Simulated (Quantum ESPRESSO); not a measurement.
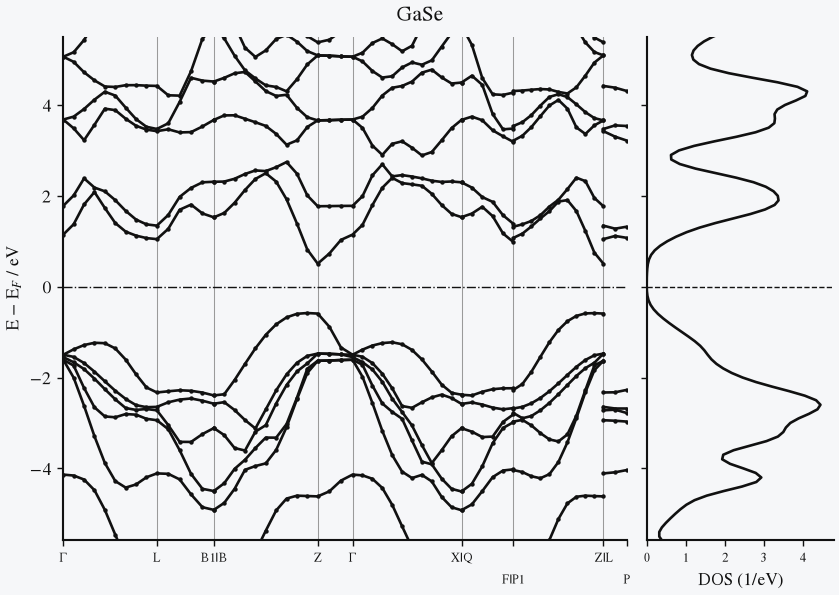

Band structure and density of states. Energies are counted from the Fermi level. The DOS curve is built from the levels of the k mesh with Gaussians 0.55 eV wide, which also blur the band edges; ripples of that width can come from the mesh.

System: GaSe, space group R3m, 4 atoms in the primitive cell.

```
Se Ga
1.0
     1.88709    1.08951    8.70470
    -1.88709    1.08951    8.70470
     0.00000   -2.17902    8.70470
Se Ga
2 2
Direct
  0.57597 0.57597 0.57597
  0.75767 0.75767 0.75767
  0.95354 0.95354 0.95354
  0.04681 0.04681 0.04681
```

Quantum ESPRESSO; LDA, GBRV 1.5 LDA, no spin polarisation, no spin-orbit coupling, 8×8×8 k mesh, 762 eV cutoff.

Is there a gap? Give its size, its kind and where the band edges lie.

Answer. The bands leave a gap. The gap along this path is 1.09 eV, from the valence-band top between B and Z to the conduction-band bottom at Z; the smallest direct gap, at Z, is only slightly larger at 1.10 eV. At Z the top valence band lies only 0.01 eV lower.

How much do the top valence band and the lowest conduction band disperse along the path?

Answer. The top valence band spans 1.8 eV and the lowest conduction band 2.0 eV.

Where is the tallest peak of the filled states in the window?

Answer. Within the window shown, the tallest peak of the filled states lies 2.0 eV under the valence-band top, at about 4.5 states per eV and cell.

Spin-orbit coupling is left out, which matters for Se. LDA, GGA and most meta-GGA functionals understate gaps. Most measured crystals of this composition in the Crystallography Open Database have another space group (No. 187). In reduced coordinates of the cell that was run, L is (0.5, 0, 0), B1 is (0.5, 0.177, −0.177), B is (0.823, 0.5, 0.177), Z is (0.5, 0.5, 0.5), X is (0.339, 0, −0.339), Q is (0.661, 0.339, 0), F is (0.5, 0.5, 0), P1 is (0.661, 0.661, 0.177) and P is (0.823, 0.339, 0.339).

The LDA band structure behind this (4 atoms in its input) took 11 min of wall time on 2 MPI ranks of Intel Xeon 6975P-C (Granite Rapids). The host was shared with other jobs. Quantum ESPRESSO was version 7.5.
